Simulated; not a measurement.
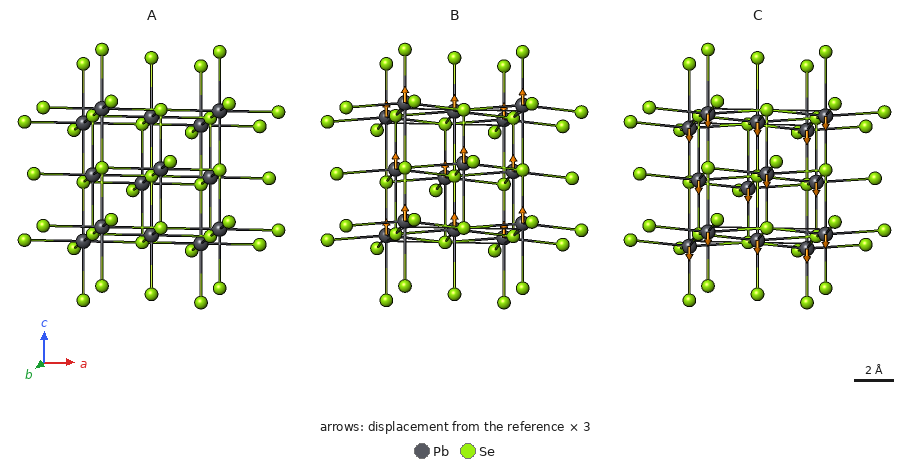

A scan of a crystal of PbSe (Fm-3m): the whole Pb sublattice is shifted rigidly, towards the nearest copy of atom 2 (Se) at 3.062 Å, all else fixed. The picture is a ball-and-stick view of the conventional cell (4 times the calculation's cell), seen along the b axis, with a slight tilt. Orange arrows: displacements from the reference. Lengths and directions refer to the drawn axes.

Level of theory: DFT PBE+D3(BJ), scalar-relativistic, plane waves, PAW. Settings: plane-wave cutoff 420 eV; k-point mesh 10 × 10 × 10; occupations gaussian; smearing width 0.03 eV; no spin polarisation. Energies (free energies at the smearing named) are counted from the cell as listed in its source, which wasn't relaxed.

Question: Rank the frames from lowest to highest energy.

Answer: Lowest first: A (the displacement 0.00 Å, 0.0 meV/cell), C (the displacement 0.2625 Å, 37.9 meV/cell), B (the displacement −0.30 Å, 55.7 meV/cell). Over the whole scan: of the computed points the lowest is at the displacement 0.00 Å, 0.0 meV/cell. The well is symmetric. At the highest point the shortest interatomic distance is 2.76 Å, against 3.06 Å in the reference. The distortion takes the space group from Fm-3m to I4mm.

Time and hardware: 6 of the runs behind this (PBE+D3(BJ) single point; inputs of 2 atoms) took 3.1 to 12 s of wall time each (median 12 s), on one thread (processor not recorded). Launch command: `dft run input.yaml --threads 1 --pin off --max-ram 1228MiB --backend cpu --events-out ev --progress --plain --runs-dir out`. The program was a development build.
